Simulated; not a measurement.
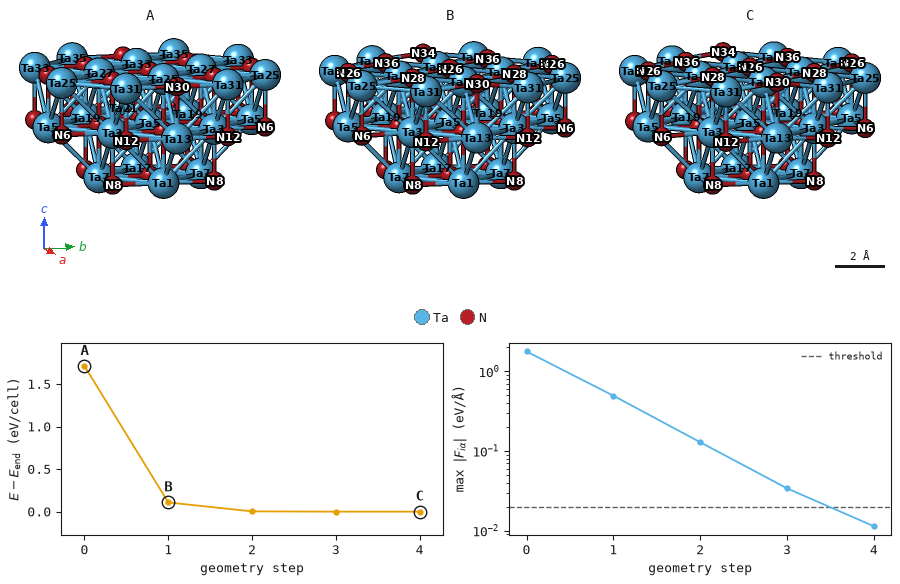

Frames of a constrained relaxation of a slab of composition TaN (cut from the Fm-3m phase), marked on the history of the run. The picture is a ball-and-stick view of the atoms within 5.8 Å of the atom that moves most (axes of the 1 × 2 repeat of the cell, outlined in the plane, without the vacuum (origin shifted)), seen slightly off an axis.

Case: flat (0 0 1) slab. 12 atoms are held fixed.

Method: DFT PBEsol, scalar-relativistic, plane waves, PAW.

Input file:
```yaml
crystal:
  lattice:
    - [13.1270682281, 0.0, 0.0]
    - [0.0, 4.3756894094, 0.0]
    - [0.0, 0.0, 18.5635341141]
  atoms:
    - { symbol: Ta, position: [0.1666666667, 0.0, 0.0808035793] }
    - { symbol: "N", position: [0.0, 0.0, 0.0808035793] }
    - { symbol: Ta, position: [0.1666666667, 0.5, 0.1986607012] }
    - { symbol: "N", position: [0.0, 0.5, 0.1986607012] }
    - { symbol: Ta, position: [0.0, 0.0, 0.1986607012] }
    - { symbol: "N", position: [0.1666666667, 0.0, 0.1986607012] }
    - { symbol: Ta, position: [0.0, 0.5, 0.0808035793] }
    - { symbol: "N", position: [0.1666666667, 0.5, 0.0808035793] }
    - { symbol: Ta, position: [0.5, 0.0, 0.0808035793] }
    - { symbol: "N", position: [0.3333333333, 0.0, 0.0808035793] }
    - { symbol: Ta, position: [0.5, 0.5, 0.1986607012] }
    - { symbol: "N", position: [0.3333333333, 0.5, 0.1986607012] }
    - { symbol: Ta, position: [0.3333333333, 0.0, 0.1986607012] }
    - { symbol: "N", position: [0.5, 0.0, 0.1986607012] }
    - { symbol: Ta, position: [0.3333333333, 0.5, 0.0808035793] }
    - { symbol: "N", position: [0.5, 0.5, 0.0808035793] }
    - { symbol: Ta, position: [0.8333333333, 0.0, 0.0808035793] }
    - { symbol: "N", position: [0.6666666667, 0.0, 0.0808035793] }
    - { symbol: Ta, position: [0.8333333333, 0.5, 0.1986607012] }
    - { symbol: "N", position: [0.6666666667, 0.5, 0.1986607012] }
    - { symbol: Ta, position: [0.6666666667, 0.0, 0.1986607012] }
    - { symbol: "N", position: [0.8333333333, 0.0, 0.1986607012] }
    - { symbol: Ta, position: [0.6666666667, 0.5, 0.0808035793] }
    - { symbol: "N", position: [0.8333333333, 0.5, 0.0808035793] }
    - { symbol: Ta, position: [0.1666666667, 0.0, 0.3165178232] }
    - { symbol: "N", position: [0.0, 0.0, 0.3165178232] }
    - { symbol: Ta, position: [0.0, 0.5, 0.3165178232] }
    - { symbol: "N", position: [0.1666666667, 0.5, 0.3165178232] }
    - { symbol: Ta, position: [0.5, 0.0, 0.3165178232] }
    - { symbol: "N", position: [0.3333333333, 0.0, 0.3165178232] }
    - { symbol: Ta, position: [0.3333333333, 0.5, 0.3165178232] }
    - { symbol: "N", position: [0.5, 0.5, 0.3165178232] }
    - { symbol: Ta, position: [0.8333333333, 0.0, 0.3165178232] }
    - { symbol: "N", position: [0.6666666667, 0.0, 0.3165178232] }
    - { symbol: Ta, position: [0.6666666667, 0.5, 0.3165178232] }
    - { symbol: "N", position: [0.8333333333, 0.5, 0.3165178232] }
basis:
  ecutwfc: 420
kpoints:
  mp_grid: { grid: [3, 8, 1] }
hamiltonian:
  xc: pbesol
scf:
  occupations: { method: gaussian, width: 0.1 }
output:
  forces: true
  eigenvalues: true
  populations: true
  write_density: true
  write_potential: true
  elf: true
  volumetric_format: npy
relax:
  adjacent_minimum: "off"
  f_tol: 0.02
  max_steps: 45
  constraints: [{ sites: [0, 1, 6, 7, 8, 9, 14, 15, 16, 17, 22, 23] }]
efield:
  axis: 3
  dipole_correction: true
  ramp_width: 0.04
```

Launched with:
```bash
dft run input.yaml --threads 4 --pin off --max-ram 11264MiB --backend cpu --events-out ev --progress --plain --runs-dir out
```

### Describe the path.

Over 4 geometry steps the energy falls by 1.712 eV per cell of the calculation. The largest force component left free by the constraints goes from 1.8 to 0.011 eV/Å. The largest moves, 0.18 Å, are those of N26, N28, N30, N32, N34 and N36. N26 goes along the normal (+c). Largest moves by element: N 0.18 Å, Ta 0.13 Å. The cell stays as it was. Some distances before and after: Ta13–N30 2.188 → 2.330 Å, Ta13–Ta25 3.094 → 2.980 Å, N12–Ta31 2.188 → 2.123 Å, N2–Ta5 2.188 → 2.222 Å. Among the angles between lasting bonds that change: Ta25–N28–Ta25 180.0° → 164.0°, Ta3–N28–Ta25 90.0° → 82.0°, Ta3–N4–Ta19 180.0° → 174.8°. Cost: 7 min on 4 threads of Intel(R) Xeon(R) Platinum 8259CL CPU @ 2.50GHz (Skylake/Cascade Lake), on a shared host, peak memory 4.5 GiB. From step 0 to 1: Ta atoms move most (0.13 Å), energy −1.604 eV per cell of the calculation. From step 1 to 4: N atoms move most (0.06 Å), energy −0.108 eV per cell of the calculation.

```tsv
step	E − E(0), meV/atom	largest force component, eV/Å
0	0.00	1.7794
1	-44.55	0.4951
2	-47.46	0.1288
3	-47.55	0.0339
4	-47.56	0.0113
```
